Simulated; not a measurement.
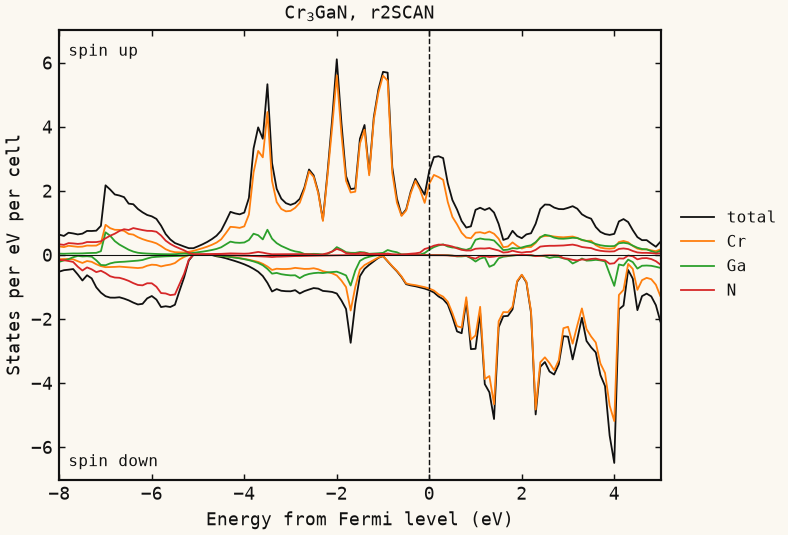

Density of states. Energies are counted from the Fermi level. The partial curves are projected on Löwdin-orthogonalised atomic shells. Spin-down states are drawn negative.

The material is Cr3GaN, space group Pm-3m (No. 221), 5 atoms in the cell.

Level of theory: DFT r2SCAN, scalar-relativistic, plane waves, PAW, spin-polarised, 10×10×10 k mesh.

Q: What is the density of states at the Fermi level?

A: It is a metal. The density of states at the Fermi level is about 3.7 per eV and cell (mean within 0.25 eV), or 0.74 per atom.

Q: How spin-polarised are the states at the Fermi level?

A: At the Fermi level spin up gives about 2.5 and spin down about 1.1 states per eV, a polarisation (up − down)/(up + down) of about 0.4.

Q: Is the cell magnetic? Give the net moment.

A: The two spin channels differ: the cell has a net moment of 8.5 μB, with spin up in the majority.

Q: Which states dominate at the Fermi level?

A: By projected weight, the states within 0.3 eV of the Fermi level are Cr almost alone.

The run may have settled in a state above the lowest, so this need not be the ground state. A lower state was found for this cell.

Timing: the run behind this (5 atoms in its input, 2 SCF iterations) took 2 min (wall time) on one thread of Intel Xeon Platinum 8488C (Sapphire Rapids). The command was `dft run input.yaml --threads 1 --pin off --max-ram 2560MiB --backend cpu --events-out ev --progress --plain --runs-dir out`. The host was shared, so the time is rough. The program was a development build.
